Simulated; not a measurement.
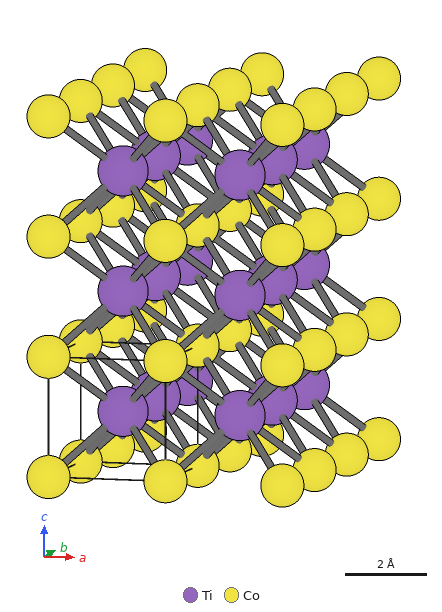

This is a symmetric starting cell of TiCo (made from another compound by putting Co in place of Rh). Style: ball-and-stick. Shown: the cell of the calculation, repeated 2 × 3 × 3 with one cell outlined, slightly off an axis.

These are results of DFT PBE, scalar-relativistic, plane waves, PAW, not measurements. (plane-wave cutoff 420 eV; k-point mesh 14 × 14 × 14; occupations gaussian; smearing width 0.1 eV; collinear spin)

Change: All lengths are scaled by +4.4 % (volume +13.7 %), the atoms keeping their fractional coordinates. No relaxation follows. The starting cell wasn't computed here and needn't be at equilibrium, so the pressure needn't be due to the change alone.

The input:
```yaml
crystal:
  lattice:
    - [3.1482238839, 0.0, 0.0]
    - [0.0, 3.1482238839, 0.0]
    - [0.0, 0.0, 3.1482238839]
  atoms:
    - { symbol: Ti, position: [0.5, 0.5, 0.5], spin: -0.19 }
    - { symbol: Co, position: [0.0, 0.0, 0.0], spin: 1.41 }
basis:
  ecutwfc: 420
kpoints:
  mp_grid: { grid: [14, 14, 14] }
hamiltonian:
  xc: pbe
scf:
  occupations: { method: gaussian, width: 0.1 }
output:
  forces: true
  stress: true
  eigenvalues: true
  populations: true
magnetization:
  spin_polarized: true
```

Run as
```bash
dft run input.yaml --threads 1 --pin off --max-ram 1331MiB --backend cpu --events-out ev --progress --plain --runs-dir out
```

Q: What does the calculation give for the changed structure?

A: The pressure is −18.7 GPa (not all of it need come from the change, since the unchanged cell can be under pressure at this level too). All forces vanish by symmetry. Near-neighbour distances before and after: Co–Ti 2.612 → 2.726 Å. The space group stays Pm-3m (No. 221).

Drawn alike, the variant:

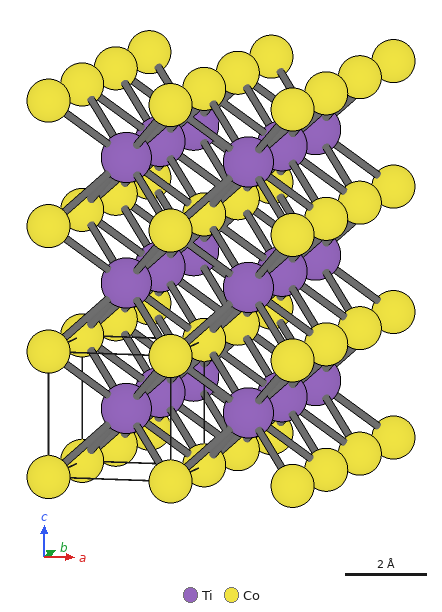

The PBE single point behind this (2 atoms in its input) took 12 s of wall time on one thread (processor not recorded). The program was a development build.
